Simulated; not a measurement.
The input:

```
crystal:
  lattice:
    - [-3.0637662495, 3.0637662495, 2.489192198]
    - [3.0637662495, -3.0637662495, 2.489192198]
    - [3.0637662495, 3.0637662495, -2.489192198]
  atoms:
    - { symbol: Ta, position: [0.6610833406, 0.1610833406, 0.8221666812] }
    - { symbol: Ta, position: [0.1610833406, 0.3389166594, 0.5] }
    - { symbol: Ta, position: [0.3389166594, 0.8389166594, 0.1778333188] }
    - { symbol: Ta, position: [0.8389166594, 0.6610833406, 0.5] }
    - { symbol: Co, position: [0.25, 0.25, 0.0] }
    - { symbol: Co, position: [0.75, 0.75, 0.0] }
basis:
  ecutwfc: 420
kpoints:
  mp_grid: { grid: [10, 10, 10] }
  band_path:
    path:
      - [[0.0, 0.0, 0.0], [0.0, 0.0, 0.5], [-0.5, 0.5, 0.5], [0.0, 0.0, 0.0], [0.41502343, 0.41502343, -0.41502343]]
      - [[-0.41502343, 0.58497657, 0.41502343], [-0.5, 0.5, 0.5]]
      - [[0.0, 0.0, 0.5], [0.25, 0.25, 0.25], [0.0, 0.5, 0.0], [0.0, 0.0, 0.0]]
    npoints: 14
hamiltonian:
  xc: lda
scf:
  occupations: { method: gaussian, width: 0.1 }
  n_extra_bands: 15
output:
  forces: true
  stress: true
  eigenvalues: true
  populations: true
  dos: { projected: true, de: 0.02, nscf_kmesh: { grid: [12, 12, 12] } }
  bader: true
  write_density: true
  write_potential: true
  elf: true
  volumetric_format: npy
```

Run as:
```bash
dft run input.yaml --threads 1 --pin off --max-ram 2560MiB --backend cpu --events-out ev --progress --plain --runs-dir out
```

What does the calculation give for the electronic structure? The path is Γ–X–M–Γ–Z|Z0–M|X–P–N–Γ.

A metal: 2 bands cross the Fermi level along this path. The last band that the electron count would fill rises to 0.55 eV above the Fermi level between Γ and Z, leaving holes there, and the next band dips to 0.28 eV below it between M and Γ, holding electrons: an overlap of 0.83 eV. At Γ the nearest levels lie 0.15 eV below and 0.52 eV above the Fermi level.

The run has no spin polarisation, so a magnetic state may lie lower. The cell is at −13 GPa in this functional. Spin-orbit coupling is left out, which matters for Ta.

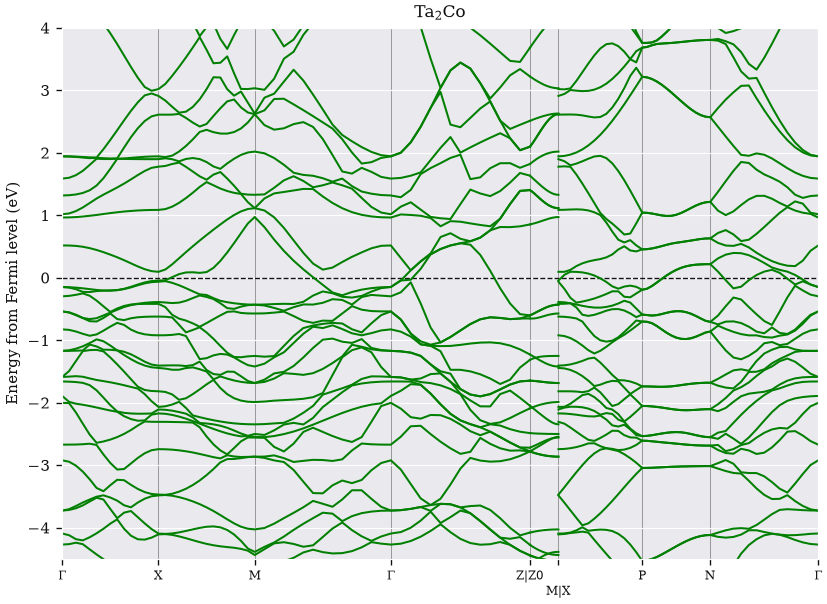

Band structure. Energies are counted from the Fermi level.

Time and hardware: a run of the LDA single point behind this (6 atoms in its input) took 2.7 min of wall time on one thread of Arm Neoverse V1, with a peak memory of 0.78 GiB. The host was shared, so the time is rough. The program was a development build.
